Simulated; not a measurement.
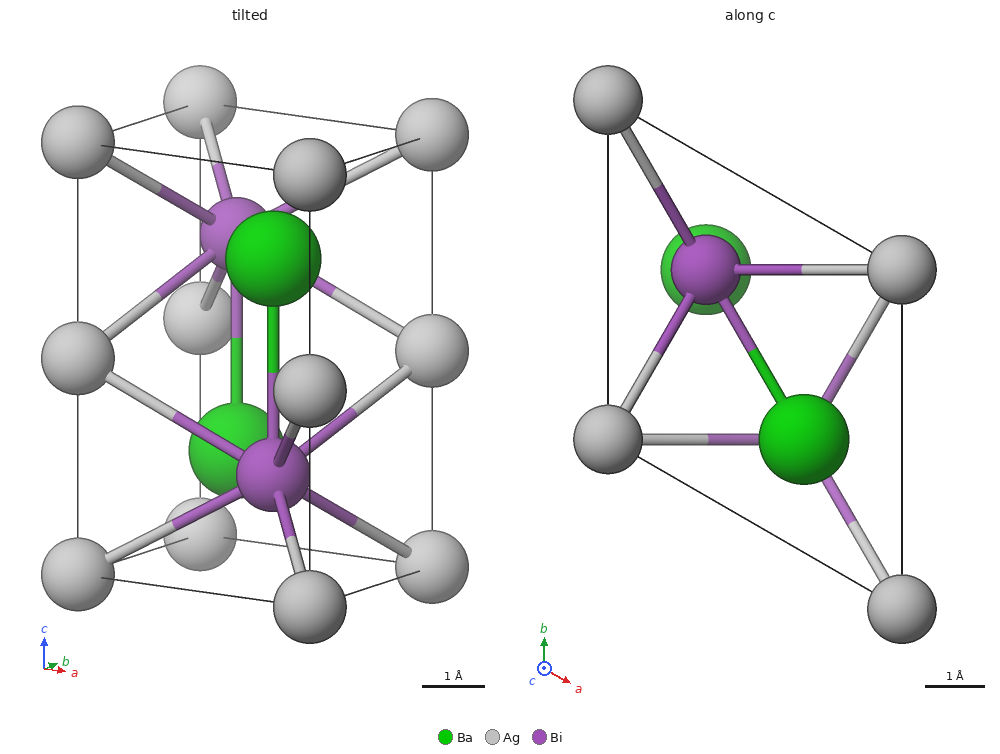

The crystal in a ball-and-stick representation, seen slightly off an axis and along the c axis. One conventional unit cell is framed, with atoms on its boundary repeated. Cell: a = 5.81 Å, b = 5.81 Å, c = 7.03 Å, α = 90.00°, β = 90.00°, γ = 120.00°.

The structure comes from a structure as deposited in the Crystallography Open Database. Earlier steps of the study may have refined or changed the cell and positions. It was the input of a calculation with the program.

Notes on the structure:

Chemical formula BaAgBi. Space group: P6_3/mmc (No. 194). Lattice: primitive hexagonal. Type of structure: ZrBeSi type. The cell has 6 atoms, namely 2 Ba, 2 Ag, 2 Bi.

Calculation details: DFT PBE, scalar-relativistic, plane waves, PAW; E_cut = 420 eV, k-grid 9×9×6, Gaussian smearing of 0.1 eV, no spin polarisation.

Is the electronic structure metallic or gapped?

No gap: in this calculation bands cross the Fermi level.

What does a Bader analysis give?

Ba +1.14 e; Ag -0.22 e; Bi -0.92 e.

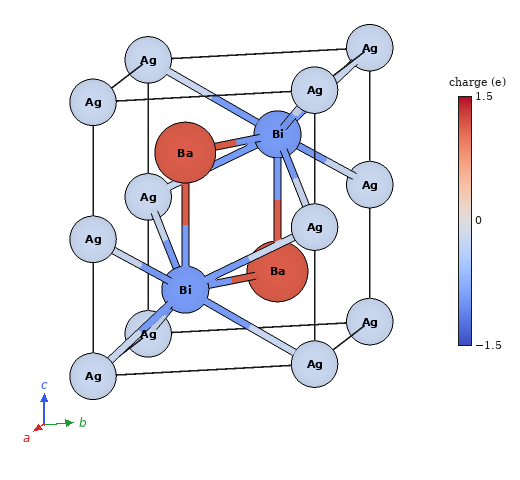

The atoms coloured by those charges. The run's cell of 6 atoms is drawn.

Can this geometry be taken as optimised?

Yes. All forces vanish to within 0.01 eV/Å. The pressure is 0.0 GPa, close to zero.

Timing: the PBE single point behind this (6 atoms in its input) took 2.4 min of wall time on one thread of Arm Neoverse V2. Command: `dft run input.yaml --threads 1 --pin off --max-ram 2560MiB --backend cpu --events-out ev --progress --plain --runs-dir out`. The host was shared, and the program was a development build.
